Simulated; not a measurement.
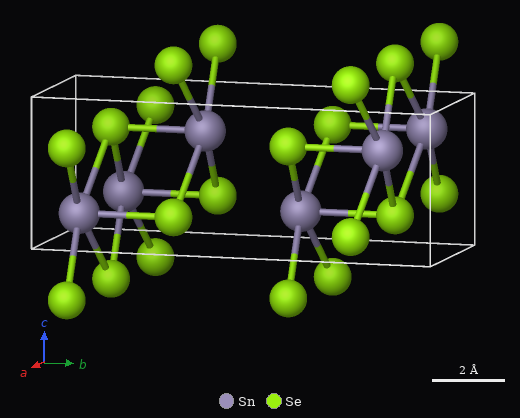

Reference structure: a symmetric starting cell of SnSe. Style: ball-and-stick. Shown: the conventional cell (2 times the calculation's cell), slightly off an axis. Lengths and directions refer to the drawn axes.

All numbers below come from an electronic-structure code, DFT PBEsol, scalar-relativistic, plane waves, PAW. Settings: plane-wave cutoff 420 eV; k-point mesh 8 × 8 × 6; occupations gaussian; smearing width 0.05 eV; no spin polarisation.

Change: The cell is strained by +3.6 % along b, +0.6 % along a, +0.5 % along c (volume +4.7 %) and atoms are displaced by up to 0.12 Å (root mean square over those that move 0.10 Å) relative to the cell. No relaxation follows. The starting cell wasn't computed here and needn't be at equilibrium, so the pressure needn't be due to the change alone.

Question: What does the calculation give for the changed structure?

Answer: The pressure is −5.1 GPa (not all of it need come from the change, since the unchanged cell can be under pressure at this level too). The principal stresses (compression positive) are −4.2 GPa along c, −4.7 GPa along a, −6.3 GPa along b. The largest forces, 0.57 eV/Å, act on 2 Se atoms of the calculation's cell. The forces have little in common with the displacements (cosine −0.26). Some distances before and after: Se–Sn 2.762 → 2.908 Å, Se–Sn 3.063 → 3.069 Å. The space group stays Cmcm (No. 63).

The changed structure in the same view:

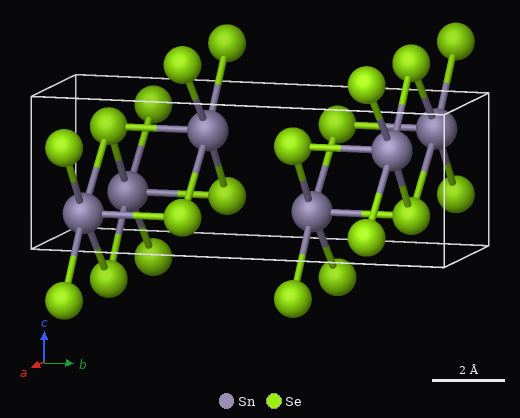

Timing: the PBEsol single point behind this (4 atoms in its input) took 29 s of wall time on one thread (processor not recorded). The program was a development build.
